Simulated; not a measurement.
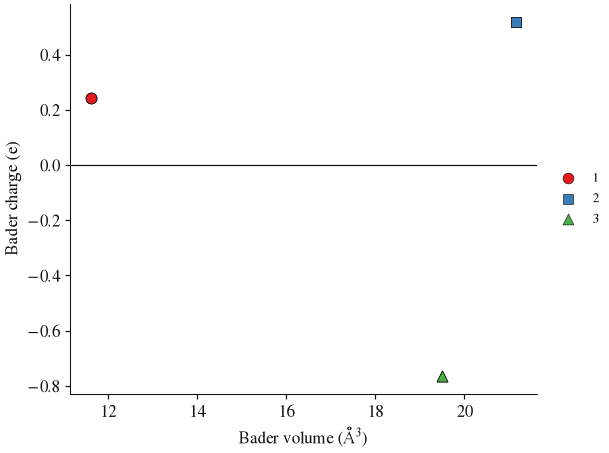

Bader charges of the atoms (positive: electrons lost), against the volumes of their basins.

Calculation on CoSbS, space group Pmn2_1, 12 atoms in the cell, a database entry, rescaled; a = 6.10 Å, b = 5.88 Å, c = 6.10 Å, α = 90.00°, β = 73.03°, γ = 90.00°.

Level of theory: DFT with r2SCAN, PAW plane waves, spin-polarised, 3×3×3 k mesh, 500 eV cutoff, Fermi-Dirac smearing of 0.1 eV.

### Which number is which element?

1 is Co; 2 is Sb; 3 is S. The Bader charges are Sb +0.52 e, Co +0.24 e and S −0.76 e.

The run started without moments.

Time and hardware: the run behind this (12 atoms in its input) needed 2.8 min on 2 threads (processor not recorded). The program was a development build.
